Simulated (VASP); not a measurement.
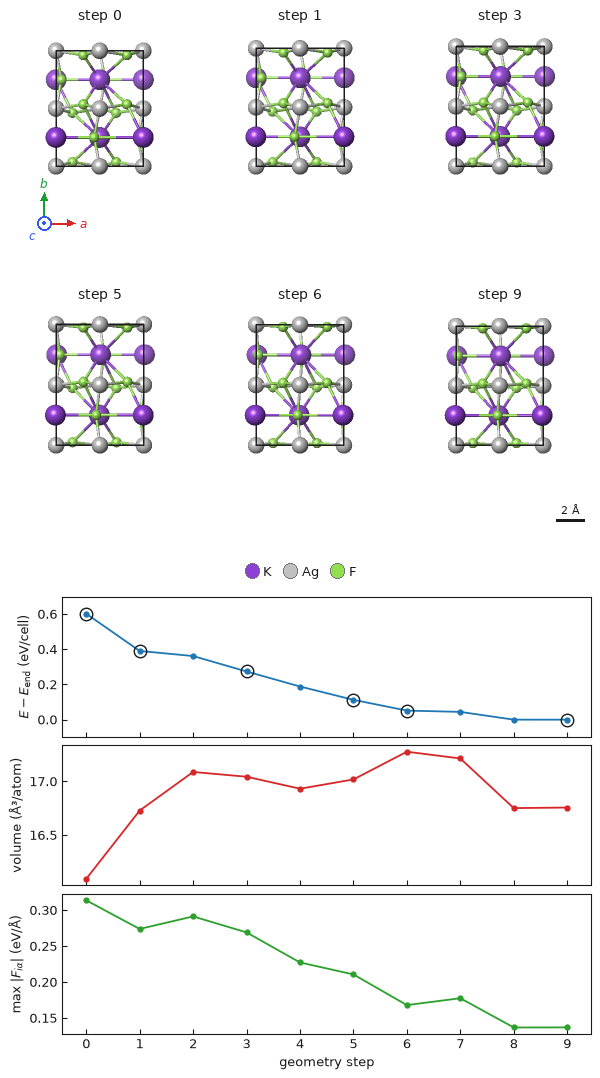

Frames of a relaxation of crystalline KAgF3 (set up in Pnma), marked on the history of the run. Style: ball-and-stick. Shown: the cell of the calculation, along the c axis.

The run lets cell and atoms move.

Computed with VASP, Kohn-Sham DFT of a periodic cell, PBE, VASP PAW PBE potentials, recommended.

The input:
```
SYSTEM = KAgF3
PREC = Accurate ; ENCUT = 600
EDIFF = 1E-6 ; ISMEAR = 1
SIGMA = 0.1 ; LREAL = .False.
LASPH = .True. ; NELM = 80
ALGO = Normal ; ISIF = 3
LWAVE = .False. ; LCHARG = .False.
GGA = PE ; IBRION = 2
NSW = 90 ; EDIFFG = -0.01
KPAR = 8
```

Launched with:
```bash
cat potpaw_PBE.64/K_sv/POTCAR potpaw_PBE.64/Ag/POTCAR potpaw_PBE.64/F/POTCAR > POTCAR
mpirun -np 8 vasp_std > vasp.out
```

Q: What happens along the run?

A: The run was cut off at its time limit before it had confirmed the relaxation, so the last structure need not be the relaxed one. The largest moves relative to the cell, 0.29 Å, are those of F atoms. Largest moves by element: F 0.29 Å, K 0.17 Å. Ag stays in place. The drawn cell changes as follows: a 6.269 → 6.253 Å (−0.3 %), b 8.302 → 8.565 Å (+3.2 %), c 6.184 → 6.257 Å (+1.2 %); the volume changes by +4.1 %. Near-neighbour distances that change, for instance: F–K 2.750 → 3.071 Å, F–K 3.519 → 3.210 Å, F–K 2.623 → 2.748 Å, Ag–F 2.117 → 2.166 Å. Among the angles between lasting bonds that change: F–Ag–F 76.4° → 88.0°, F–Ag–F 103.6° → 92.0°, K–F–K 104.0° → 95.5°. The space group stays Pnma (No. 62). After 9 geometry steps the energy has fallen by 0.602 eV per cell of the calculation. The largest force component goes from 0.31 to 0.14 eV/Å. Pressure: 2.69 GPa at the start and 0.39 GPa at the end. From step 0 to 1: F atoms move most (0.02 Å), volume +4.0 %, energy −0.212 eV per cell of the calculation. From step 1 to 3: F atoms move most (0.04 Å), volume +1.9 %, energy −0.117 eV per cell of the calculation. From step 3 to 5: F atoms move most (0.10 Å), volume −0.1 %, energy −0.161 eV per cell of the calculation. From step 5 to 6: F atoms move most (0.13 Å), volume +1.5 %, energy −61.0 meV per cell of the calculation. From step 6 to 9: F atoms move most (0.03 Å), volume −3.0 %, energy −51.5 meV per cell of the calculation.

Run time: the PBE cell relaxation behind this (20 atoms in its input) was stopped at its time limit after 51 min of wall time on 8 MPI ranks of Intel Xeon 6975P-C (Granite Rapids). The host was shared with other jobs, which can slow a run.
